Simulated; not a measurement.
Read the following structure.

```
Ga N H
1.0
     3.18258    0.00000    0.00000
     0.00000    5.18543    0.00000
     0.00000    0.00000   25.43112
Ga N H
6 6 1
Direct
  0.00000 0.00081 0.35572
  0.50000 0.50081 0.39185
  0.50000 0.00081 0.46410
  0.00000 0.50439 0.49981
  0.00000 0.99963 0.57156
  0.50000 0.51274 0.61184
  0.00000 0.62419 0.35572
  0.50000 0.12419 0.39185
  0.50000 0.62419 0.46410
  0.00000 0.12678 0.49997
  0.00000 0.62681 0.57285
  0.50000 0.13077 0.60673
  0.50000 0.05590 0.64428
```

### Describe the structure that this file defines.

The structure is one of Ga$_{6}$HN$_{6}$. The cell has 13 atoms, namely 6 Ga, 1 H, 6 N. About every H there is one N at 1.03 Å. Counting contacts within bonding distance, the coordination numbers are Ga 3 to 4 (mean 3.7) and N 3 to 4 (mean 3.8). The contacts within bonding distance build Ga6HN6 layers parallel to (001).

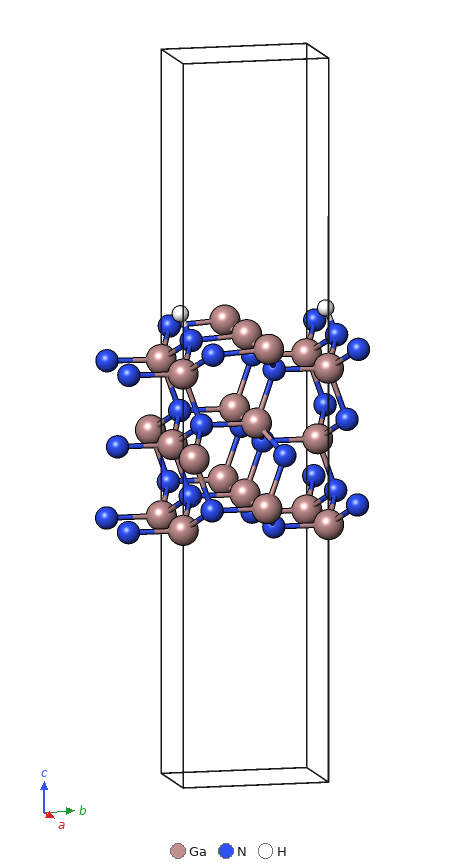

Ball-and-stick representation of a periodic structure, projected slightly off an axis. The simulation cell is drawn as a box. The first bonded neighbours in the surrounding cells are also shown. Colours: gallium pink, hydrogen white, nitrogen blue.

It goes back to a structure based on an entry of the Crystallography Open Database, from which, or from its relaxed cell, a slab was cut and an adsorbate added. The atoms were relaxed in a fixed cell with the program, DFT PBEsol, scalar-relativistic, plane waves, PAW, but for six held in place.

Some atoms or directions were held in place while the rest relaxed, and force components of up to 2.0 eV/Å remain.

Cost: the PBEsol relaxation behind this (13 atoms in its input) took 12 min (wall time) on 2 threads of Arm Neoverse V1, with a peak memory of 1.1 GiB. Launch command: `dft run input.yaml --threads 2 --pin off --max-ram 5120MiB --backend cpu --events-out ev --progress --plain --runs-dir out`. The host was shared, so the time is rough. The program was a development build.
